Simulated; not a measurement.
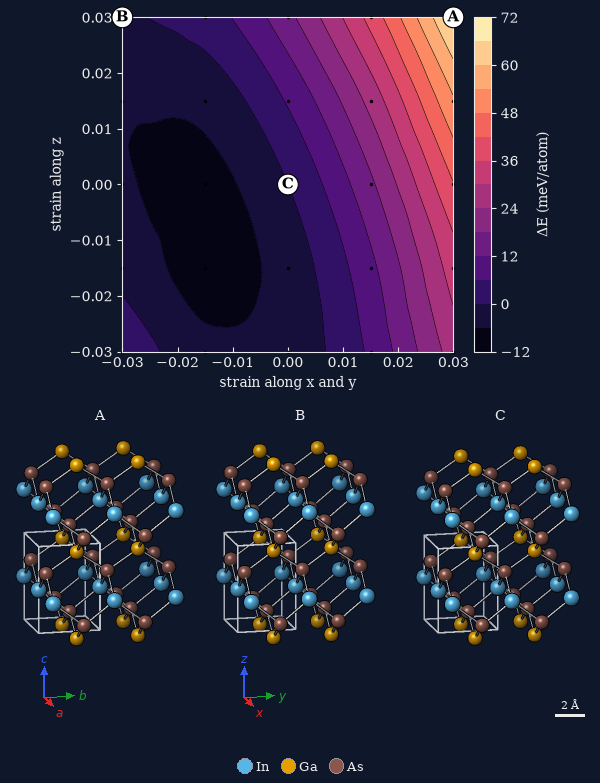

A scan of solid InGaAs₂ (P-4m2): the cell is strained equally along x and y and separately along z, with the atoms kept at their fractional coordinates. x, y and z are the Cartesian axes of the input. The map is interpolated between the computed points (dots). The lettered frames are marked on it. Style: ball-and-stick. Shown: the cell of the calculation, repeated 2 × 2 × 2 with one cell outlined, slightly off an axis.

Level of theory: DFT r2SCAN, scalar-relativistic, plane waves, PAW. Settings: plane-wave cutoff 500 eV; k-point mesh 8 × 8 × 6; occupations gaussian; smearing width 0.03 eV; no spin polarisation. Energies (free energies at the smearing named) are counted from the cell as listed in its source, which wasn't relaxed.

> Where is the lowest point of the map, and what else does it tell?

In pairs of (strain along x and y; strain along z): the lowest computed point lies at (−0.015, −0.015) (−8.1 meV/atom), the highest at (0.030, 0.030) (67.4 meV/atom). The valley is tilted: raising the in-plane strain is made harder by raising the strain along z (cross term 0.58 of the geometric mean of the two curvatures). Over the ranges scanned the energy rises more along the first axis, the in-plane strain. The pressure runs from −6.1 GPa at (0.030, 0.030) to 3.6 GPa at (−0.030, −0.030). The frames lie at A (0.030, 0.030): 67.4 meV/atom, B (−0.030, 0.030): −0.9 meV/atom, C (0.000, 0.000): 0.0 meV/atom.

Run times: 24 of the runs behind this (r2SCAN single point; inputs of 4 atoms) needed 11 to 93 s of wall time each (median 12 s), on one thread of AMD EPYC 9R45 (Zen 5) or Intel Xeon at 2.5 GHz (Skylake/Cascade Lake). Launch command: `dft run input.yaml --threads 1 --pin off --max-ram 2560MiB --backend cpu --events-out ev --progress --plain --runs-dir out`. The hosts were shared, so the times are rough. The program was a development build.
